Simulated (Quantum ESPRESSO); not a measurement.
**SnS: 7 runs along one coordinate**

System: SnS (4 atoms in the cell).
Method: Kohn-Sham DFT of a periodic cell, LDA, GBRV 1.5 LDA, no spin polarisation (Quantum ESPRESSO 7.5).

The 7 runs differ only in the geometry, by an even scaling of the cell at fixed fractional positions. The structure derives from an entry of the Crystallography Open Database.

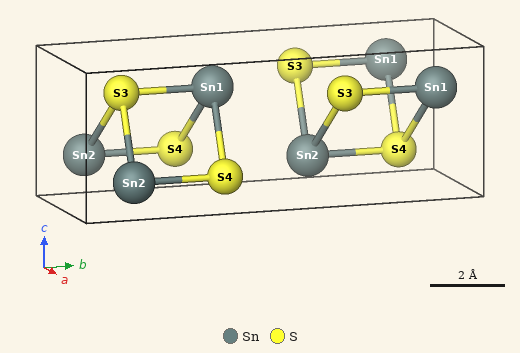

Figure 1. The structure of run 4 (ball-and-stick view of the cell 2 times as large as that of the calculation, set on its symmetry axes, seen slightly off an axis; atoms are numbered from 1 in the order of the input). An atom can appear more than once, as a periodic image.

## Input of run 4
```
&CONTROL
  calculation = 'scf'
  prefix = 'pwscf'
  outdir = './tmp'
  pseudo_dir = './pseudo'
  tstress = .true.
  disk_io = 'nowf'
/
&SYSTEM
  ibrav = 0
  nat = 4
  ntyp = 2
  ecutwfc = 68
  ecutrho = 544
  nbnd = 28
  occupations = 'smearing'
  smearing = 'fd'
  degauss = 0.00367493
/
&ELECTRONS
  conv_thr = 8d-10
  electron_maxstep = 120
  mixing_beta = 0.5
/
ATOMIC_SPECIES
Sn   118.7100 sn_lda_v1.4.uspp.F.UPF
S     32.0600 s_lda_v1.4.uspp.F.UPF
CELL_PARAMETERS angstrom
   2.0740000000   -5.7400000000    0.0000000000
   2.0740000000    5.7400000000    0.0000000000
   0.0000000000    0.0000000000    4.1770000000
ATOMIC_POSITIONS crystal
Sn     0.1200000000    0.8800000000    0.7500000000
Sn     0.8800000000    0.1200000000    0.2500000000
S      0.3490000000    0.6510000000    0.7500000000
S      0.6510000000    0.3490000000    0.2500000000
K_POINTS automatic
7 7 7 0 0 0
```

Command:
```bash
OMP_NUM_THREADS=1 mpirun -n 2 pw.x -nk 2 -in pw.in > pw.out
```

Run 5 differs from it as follows:
```diff
-   2.0740000000   -5.7400000000    0.0000000000
-   2.0740000000    5.7400000000    0.0000000000
-   0.0000000000    0.0000000000    4.1770000000
+   2.0877354996   -5.7780143529    0.0000000000
+   2.0877354996    5.7780143529    0.0000000000
+   0.0000000000    0.0000000000    4.2046630578
```

## Results, with one run withheld

```tsv
run	volume per atom (Å³)	free energy per atom, from the lowest run given (meV)	pressure (GPa)	gap on the mesh (eV)
1	23.371	0.00	−2.72	0.58
2	23.869	9.92	−3.89	0.66
3	24.366	23.28	−4.93	0.73
4	24.863	39.69	−5.86	0.80
5	25.360	?	?	?
6	25.858	80.32	−7.40	0.92
7	26.355	103.97	−8.05	0.97
```

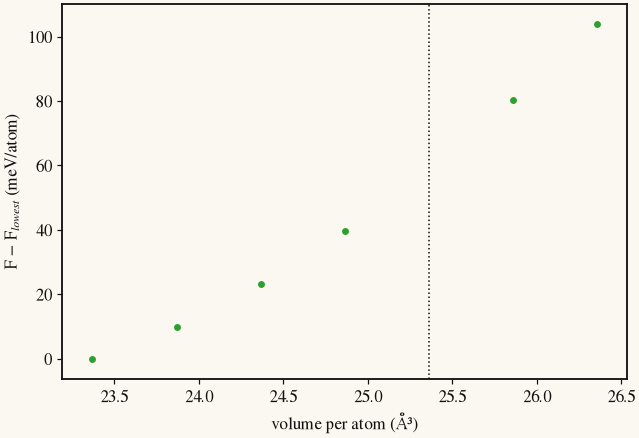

Figure 2. Free energy per atom of the runs given; the dotted line marks run 5.

Fit the runs given and predict run 5.

A cubic polynomial in V^(−2/3) (the Birch–Murnaghan form), fitted to the 6 runs given, misses them by at most 0.01 meV per atom. With x = V^(−2/3) − 0.11777 Å⁻², it reads F = 35.451 − 10869 x + 6.745e+05 x² + 1.1113e+06 x³ (meV per atom). At run 5 it gives 58.78 meV per atom, and the run itself gives 58.79. The slope of the fit gives a pressure −dF/dV of −6.56 GPa there, and the run prints −6.67 GPa. The two needn't agree exactly: the fit is approximate, and the printed stress is taken on a finite basis. The fit has no minimum inside this range. The gap on the mesh goes, without turning, from 0.58 eV in run 1 to 0.97 eV in run 7; run 5 has 0.86 eV. These are gaps of this functional on this mesh, which can miss the band edges; they aren't the measured gap.

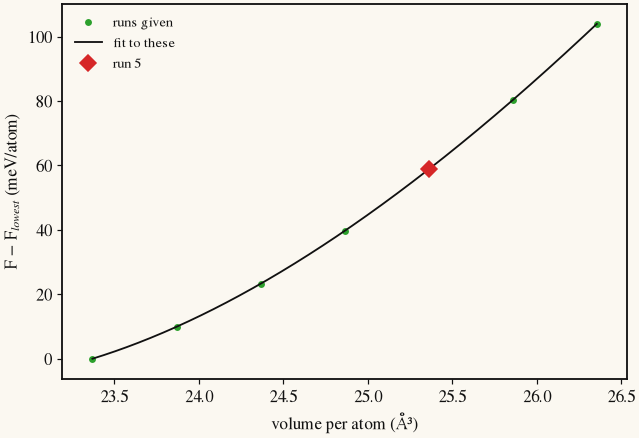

Figure 3. The fit and the withheld run.

## Some lines of the output (run 5)
```
[...]
     total energy              =    -366.07593342 Ry
     total energy              =    -366.10234269 Ry
     total energy              =    -366.10544089 Ry
     total energy              =    -366.10581145 Ry
     total energy              =    -366.10587918 Ry
     total energy              =    -366.10588507 Ry
     total energy              =    -366.10588586 Ry
     total energy              =    -366.10588593 Ry
     total energy              =    -366.10588594 Ry
     the Fermi energy is     7.5767 ev
!    total energy              =    -366.10588594 Ry
     The total energy is F=E-TS. E is the sum of the following terms:
     Computing stress (Cartesian axis) and pressure
          total   stress  (Ry/bohr**3)                   (kbar)     P=      -66.74
```

Cost: 7 timed runs behind this (LDA single point; inputs of 4 atoms) took 84 s to 1.8 min of wall time each (median 1.8 min), on 2 MPI ranks of AMD EPYC 9R14 (Zen 4). The hosts were shared, so the times are rough.
